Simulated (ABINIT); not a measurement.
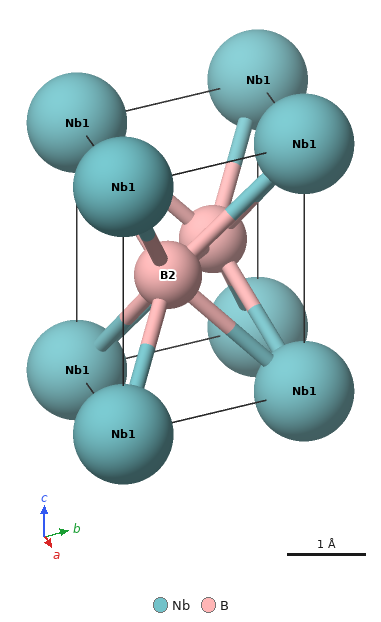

The structure as given in the input (ball-and-stick view of the cell of the calculation, seen slightly off an axis; atoms are numbered from 1 in the order of the input). Near neighbours in the crystal (not all of them lie inside the picture): Nb has 12 B at 2.43 Å; B has 3 B at 1.78 Å and 6 Nb at 2.43 Å.

# Single-point calculation of NbB$_{2}$

- system: NbB$_{2}$ (P6/mmm, 3 atoms in the cell)
- method: Kohn-Sham DFT of a periodic cell, LDA, JTH PAW LDA v2.0, no spin polarisation (ABINIT 10.8.3)

The structure derives from an entry of the Crystallography Open Database.

Output
```
.Version 10.8.3 of ABINIT
 Symmetries : space group P6/m m m (#191); Bravais hP (primitive hexag.)
================================================================================
 Values of the parameters that define the memory need of the present run
     intxc =       0    ionmov =       0      iscf =      17    lmnmax =      18
     lnmax =       6     mgfft =      24  mpssoang =       3    mqgrid =    3001
     natom =       3  nloc_mem =       2    nspden =       1   nspinor =       1
    nsppol =       1      nsym =      24    n1xccc =       1    ntypat =       2
    occopt =       3   xclevel =       1
       mpw =         519          nfft =       13824          nkpt =          40
 PAW method is used; the additional fine FFT grid is defined by:
   mgfftf=        32    nfftf =     28800
================================================================================
================================================================================

--------------------------------------------------------------------------------
------------- Echo of variables that govern the present computation ------------
--------------------------------------------------------------------------------
 -outvars: echo values of preprocessed input variables --------
            acell      5.8316948206E+00  5.8316948206E+00  6.2474345680E+00 Bohr
              amu      9.29063800E+01  1.08110000E+01
             ecut      1.50000000E+01 Hartree
              ixc           7
         kptrlatt        8    0    0      0    8    0      0    0    6
          kptrlen      3.74846074E+01
            natom           3
            nband          14
            ngfft          24      24      24
          ngfftdg          30      30      32
             nkpt          40
            nstep         100
             nsym          24
           ntypat           2
           occopt           3
        pawecutdg      3.00000000E+01 Hartree
        prtebands           0
           prteig           0
           prtpot           1
         prtvclmb           1
           prtvha           1
            prtwf           0
            rprim      1.0000000000E+00  0.0000000000E+00  0.0000000000E+00
                      -5.0000000000E-01  8.6602540380E-01  0.0000000000E+00
                       0.0000000000E+00  0.0000000000E+00  1.0000000000E+00
          spgroup         191
           tolvrs      1.00000000E-09
           tsmear      1.83746611E-03 Hartree
            typat      1  2  2
           useylm           1
           xangst      0.0000000000E+00  0.0000000000E+00  0.0000000000E+00
                       1.5429999990E+00  8.9085146477E-01  1.6529999989E+00
                       2.0242691361E-16  1.7817029295E+00  1.6529999989E+00
            xcart      0.0000000000E+00  0.0000000000E+00  0.0000000000E+00
                       2.9158474103E+00  1.6834652873E+00  3.1237172840E+00
                       3.8253142723E-16  3.3669305746E+00  3.1237172840E+00
             xred      0.0000000000E+00  0.0000000000E+00  0.0000000000E+00
                       6.6666666667E-01  3.3333333333E-01  5.0000000000E-01
                       3.3333333333E-01  6.6666666667E-01  5.0000000000E-01
            znucl       41.00000    5.00000

================================================================================

 chkinp: Checking input parameters for consistency.

================================================================================
== DATASET  1 ==================================================================

--- !DatasetInfo
iteration_state: {dtset: 1, }
dimensions: {natom: 3, nkpt: 40, mband: 14, nsppol: 1, nspinor: 1, nspden: 1, mpw: 519, }
cutoff_energies: {ecut:  15.0, pawecutdg:  30.0, }
electrons: {nelect:   1.90000000E+01, charge:   0.00000000E+00, occopt:   3.00000000E+00, tsmear:   1.83746611E-03, }
meta: {optdriver: 0, ionmov: 0, optcell: 0, iscf: 17, paral_kgb: 0, }
...

 Exchange-correlation functional for the present dataset will be:
  LDA: Perdew-Wang 92 LSD fit to Ceperley-Alder data - ixc=7
  J.P.Perdew and Y.Wang, PRB 45, 13244 (1992)

 Real(R)+Recip(G) space primitive vectors, cartesian coordinates (Bohr,Bohr^-1):
 R(1)=  5.8316948  0.0000000  0.0000000  G(1)=  0.1714767  0.0990021  0.0000000
 R(2)= -2.9158474  5.0503959  0.0000000  G(2)=  0.0000000  0.1980043  0.0000000
 R(3)=  0.0000000  0.0000000  6.2474346  G(3)=  0.0000000  0.0000000  0.1600657
 Unit cell volume ucvol=  1.8400174E+02 bohr^3
 Angles (23,13,12)=  9.00000000E+01  9.00000000E+01  1.20000000E+02 degrees

 Coarse grid specifications (used for wave-functions):

 getcut: wavevector=  0.0000  0.0000  0.0000  ngfft=  24  24  24
         ecut(hartree)=     15.000   => boxcut(ratio)=   2.20343

 getcut : COMMENT -
  Note that boxcut > 2.2 ; recall that boxcut=Gcut(box)/Gcut(sphere) = 2
  is sufficient for exact treatment of convolution.
  Such a large boxcut is a waste : you could raise ecut
  e.g. ecut=   18.206598 Hartrees makes boxcut=2

 Fine grid specifications (used for densities):

 getcut: wavevector=  0.0000  0.0000  0.0000  ngfft=  30  30  32
         ecut(hartree)=     30.000   => boxcut(ratio)=   2.07741

--- Pseudopotential description ------------------------------------------------
- pspini: atom type   1  psp file is ./Nb.LDA_PW-JTH.xml
 Pseudopotential format is: paw10
 basis_size (lnmax)=  6 (lmn_size= 18), orbitals=   0   0   1   1   2   2
 Spheres core radius: rc_sph= 2.22094190
 Shapefunction is BESSEL type: shapef(r,l)=aa(1,l)*jl(q(1,l)*r)+aa(2,l)*jl(q(2,l)*r)
 Radius for shape functions =  1.90969629
 Compensation charge density is not taken into account in XC energy/potential

- pspini: atom type   2  psp file is ./B.LDA_PW-JTH.xml
 Pseudopotential format is: paw10
 basis_size (lnmax)=  4 (lmn_size=  8), orbitals=   0   0   1   1
 Spheres core radius: rc_sph= 1.70616958
 Shapefunction is SIN type: shapef(r)=[sin(pi*r/rshp)/(pi*r/rshp)]**2
 Radius for shape functions =  1.40269776
 Compensation charge density is not taken into account in XC energy/potential

   4.47032233E+02                                ecore*ucvol(ha*bohr**3)
--------------------------------------------------------------------------------

================================================================================

--- !BeginCycle
iteration_state: {dtset: 1, }
solver: {iscf: 17, nstep: 100, nline: 4, wfoptalg: 10, }
tolerances: {tolvrs: 1.00E-09, }
...

     iter   Etot(hartree)      deltaE(h)  residm     nres2
 ETOT  1  -63.514521459033    -6.351E+01 4.894E-01 1.541E+01
 ETOT  2  -63.568249305127    -5.373E-02 2.085E-02 2.596E+00
 ETOT  3  -63.563990815896     4.258E-03 1.537E-02 2.270E-01
 ETOT  4  -63.564223660899    -2.328E-04 1.913E-03 3.874E-03
 ETOT  5  -63.564204841902     1.882E-05 6.946E-04 5.055E-04
 ETOT  6  -63.564204842035    -1.331E-10 4.372E-04 1.342E-04
 ETOT  7  -63.564204454146     3.879E-07 2.421E-04 2.857E-06
 ETOT  8  -63.564204455255    -1.109E-09 1.971E-04 3.947E-07
 ETOT  9  -63.564204455251     3.979E-12 2.025E-04 3.461E-07
 ETOT 10  -63.564204453027     2.224E-09 1.549E-04 4.979E-09
 ETOT 11  -63.564204453048    -2.162E-11 1.365E-04 3.279E-10

 At SCF step   11       nres2   =  3.28E-10 < tolvrs=  1.00E-09 =>converged.

 Cartesian components of stress tensor (hartree/bohr^3)
  sigma(1 1)=  1.92141250E-04  sigma(3 2)=  0.00000000E+00
  sigma(2 2)=  1.92141250E-04  sigma(3 1)=  0.00000000E+00
  sigma(3 3)=  2.01132359E-04  sigma(2 1)=  0.00000000E+00

--- !ResultsGS
iteration_state: {dtset: 1, }
comment   : Summary of ground state results
lattice_vectors:
- [  5.8316948,   0.0000000,   0.0000000, ]
- [ -2.9158474,   5.0503959,   0.0000000, ]
- [  0.0000000,   0.0000000,   6.2474346, ]
lattice_lengths: [   5.83169,    5.83169,    6.24743, ]
lattice_angles: [ 90.000,  90.000, 120.000, ] # degrees, (23, 13, 12)
lattice_volume:   1.8400174E+02
convergence: {deltae: -2.162E-11, res2:  3.279E-10, residm:  1.365E-04, diffor: null, }
etotal    :  -6.35642045E+01
entropy   :   0.00000000E+00
fermie    :   5.47081251E-01
cartesian_stress_tensor: # hartree/bohr^3
- [  1.92141250E-04,   0.00000000E+00,   0.00000000E+00, ]
- [  0.00000000E+00,   1.92141250E-04,   0.00000000E+00, ]
- [  0.00000000E+00,   0.00000000E+00,   2.01132359E-04, ]
pressure_GPa:  -5.7412E+00
xred      :
- [  0.0000E+00,   0.0000E+00,   0.0000E+00, Nb]
- [  6.6667E-01,   3.3333E-01,   5.0000E-01,  B]
- [  3.3333E-01,   6.6667E-01,   5.0000E-01,  B]
cartesian_forces: # hartree/bohr
- [  3.84771681E-30,   2.22148034E-30,  -0.00000000E+00, ]
- [  3.84771681E-30,   2.22148034E-30,  -0.00000000E+00, ]
- [ -7.69543362E-30,  -4.44296067E-30,  -0.00000000E+00, ]
force_length_stats: {min:   4.44296067E-30, max:   8.88592134E-30, mean:   5.92394756E-30, }
...

 Integrated electronic density in atomic spheres:
 ------------------------------------------------
 Atom  Sphere_radius  Integrated_density
    1        2.22094         10.28028718
    2        1.70617          1.91286845
    3        1.70617          1.91286845

================================================================================

 ----iterations are completed or convergence reached----

 Mean square residual over all n,k,spin=   52.113E-08; max=  13.650E-05
 reduced coordinates (array xred) for    3 atoms
       0.000000000000      0.000000000000      0.000000000000
       0.666666666667      0.333333333333      0.500000000000
       0.333333333333      0.666666666667      0.500000000000
 rms dE/dt=  2.2439E-29; max dE/dt=  6.7316E-29; dE/dt below (all hartree)
    1       0.000000000000      0.000000000000      0.000000000000
    2       0.000000000000      0.000000000000      0.000000000000
    3       0.000000000000      0.000000000000      0.000000000000

 cartesian coordinates (angstrom) at end:
    1      0.00000000000000     0.00000000000000     0.00000000000000
    2      1.54299999895450     0.89085146477198     1.65299999887520
    3      0.00000000000000     1.78170292954396     1.65299999887520

 cartesian forces (hartree/bohr) at end:
    1      0.00000000000000     0.00000000000000    -0.00000000000000
    2      0.00000000000000     0.00000000000000    -0.00000000000000
    3     -0.00000000000000    -0.00000000000000    -0.00000000000000
 frms,max,avg= 3.6276622E-30 7.6954336E-30   0.000E+00  0.000E+00  0.000E+00 h/b

 cartesian forces (eV/Angstrom) at end:
    1      0.00000000000000     0.00000000000000    -0.00000000000000
    2      0.00000000000000     0.00000000000000    -0.00000000000000
    3     -0.00000000000000    -0.00000000000000    -0.00000000000000
 frms,max,avg= 1.8654189E-28 3.9571511E-28   0.000E+00  0.000E+00  0.000E+00 e/A
 length scales=  5.831694820600  5.831694820600  6.247434568000 bohr
              =  3.085999997909  3.085999997909  3.305999997750 angstroms
 Fermi (or HOMO) energy (hartree) =   0.54708   Average Vxc (hartree)=  -0.48506
 Eigenvalues (hartree) for nkpt=  40  k points:
 kpt#   1, nband= 14, wtk=  0.00260, kpt=  0.0000  0.0000  0.0000 (reduced coord)
  -1.49924   -0.62594   -0.60915   -0.60915    0.02106    0.38418    0.38418    0.38487
   0.42779    0.59144    0.59144    0.65899    0.65899    0.70499
      occupation numbers for kpt#   1
   2.00000    2.00000    2.00000    2.00000    2.00000    2.00000    2.00000    2.00000
   2.00000    0.00000    0.00000    0.00000    0.00000    0.00000
 prteigrs : prtvol=0 or 1, do not print more k-points.

--- !EnergyTerms
iteration_state     : {dtset: 1, }
comment             : Components of total free energy in Hartree
kinetic             :  1.67467947801661E+01
hartree             :  9.09058433554836E+00
xc                  : -8.89996555135563E+00
Ewald energy        : -5.73071140622543E+01
psp_core            :  2.42950005622239E+00
local_psp           : -4.03608971491528E+01
PAW spherical_terms :  1.47374389442433E+01
internal            : -6.35636586465826E+01
'-kT*entropy'       : -5.48110485608824E-04
total_energy        : -6.35642067570682E+01
total_energy_eV     : -1.72967018148598E+03
...

--- !EnergyTermsDC
iteration_state     : {dtset: 1, }
comment             : '"Double-counting" decomposition of free energy'
band_energy         : -3.22801334864922E+00
Ewald energy        : -5.73071140622543E+01
psp_core            :  2.42950005622239E+00
xc_dc               : -7.30153937073154E+00
PAW spherical_terms :  1.84351038284982E+00
internal            : -6.35636563425628E+01
'-kT*entropy'       : -5.48110485608824E-04
total_energy_dc     : -6.35642044530484E+01
total_energy_dc_eV  : -1.72967011879041E+03
...

--- !EnergyTermsWithPAWCore
iteration_state     : {dtset: 1, }
comment             : 'Components of total free energy, including PAW core contributions'
Total energy        : -3.86529375706736E+03
Total energy DC     : -3.86529375476334E+03
Total energy (eV)   : -1.05180001377739E+05
Total energy DC (eV): -1.05180001315043E+05
...

 Cartesian components of stress tensor (hartree/bohr^3)
  sigma(1 1)=  1.92141250E-04  sigma(3 2)=  0.00000000E+00
  sigma(2 2)=  1.92141250E-04  sigma(3 1)=  0.00000000E+00
  sigma(3 3)=  2.01132359E-04  sigma(2 1)=  0.00000000E+00

-Cartesian components of stress tensor (GPa)         [Pressure= -5.7412E+00 GPa]
- sigma(1 1)=  5.65299075E+00  sigma(3 2)=  0.00000000E+00
- sigma(2 2)=  5.65299074E+00  sigma(3 1)=  0.00000000E+00
- sigma(3 3)=  5.91751829E+00  sigma(2 1)=  0.00000000E+00

== END DATASET(S) ==============================================================
================================================================================

 -outvars: echo values of variables after computation  --------
            acell      5.8316948206E+00  5.8316948206E+00  6.2474345680E+00 Bohr
           etotal     -6.3564204453E+01
            fcart      3.8477168102E-30  2.2214803361E-30 -0.0000000000E+00
                       3.8477168102E-30  2.2214803361E-30 -0.0000000000E+00
                      -7.6954336203E-30 -4.4429606721E-30 -0.0000000000E+00
            rprim      1.0000000000E+00  0.0000000000E+00  0.0000000000E+00
                      -5.0000000000E-01  8.6602540380E-01  0.0000000000E+00
                       0.0000000000E+00  0.0000000000E+00  1.0000000000E+00
           strten      1.9214125038E-04  1.9214124990E-04  2.0113235869E-04
                       0.0000000000E+00  0.0000000000E+00  0.0000000000E+00
           xangst      0.0000000000E+00  0.0000000000E+00  0.0000000000E+00
                       1.5429999990E+00  8.9085146477E-01  1.6529999989E+00
                       2.0242691361E-16  1.7817029295E+00  1.6529999989E+00
             xred      0.0000000000E+00  0.0000000000E+00  0.0000000000E+00
                       6.6666666667E-01  3.3333333333E-01  5.0000000000E-01
                       3.3333333333E-01  6.6666666667E-01  5.0000000000E-01
 Calculation completed.
```

The run was set up as follows.

Input file
```
pp_dirpath "./"
pseudos "Nb.LDA_PW-JTH.xml, B.LDA_PW-JTH.xml"

acell 5.8316948206 5.8316948206 6.247434568
rprim
     1.0000000000     0.0000000000     0.0000000000
    -0.5000000000     0.8660254038     0.0000000000
     0.0000000000     0.0000000000     1.0000000000
ntypat 2
znucl 41 5
natom 3
typat 1 2 2
xred
     0.0000000000     0.0000000000     0.0000000000
     0.6666666667     0.3333333333     0.5000000000
     0.3333333333     0.6666666667     0.5000000000

ecut 15.0
pawecutdg 30.0

kptopt 1
ngkpt 8 8 6
nshiftk 1
shiftk 0.0 0.0 0.0

ixc 7

nband 14
occopt 3
tsmear 0.05 eV

nstep 100
tolvrs 1.0e-9

iomode 3
prtwf 0
prteig 0
prtebands 0
prtden 1
prtvha 1
prtvclmb 1
prtpot 1
```

Command:
```bash
abinit run.abi > log 2>&1
```

Summary

- outcome: converged
- space group (tolerance 0.01 Å): P6/mmm (191)
- electrons treated: 19
- free energy: −1729.6701 eV
- Fermi energy: 14.887 eV
- gap on the k-point mesh: none (metallic)
- pressure: −5.74 GPa
- largest force (length of the vector): under 0.001 eV/Å
- hardware: 1 thread of Intel Xeon @ 2.50GHz (Skylake/Cascade Lake), 189 GiB of memory available, shared host
- wall time: 23 s
- peak memory: 0.1 GiB

Notes

The cell is under a tension of 5.7 GPa at this level, so it is not at its volume of zero pressure.
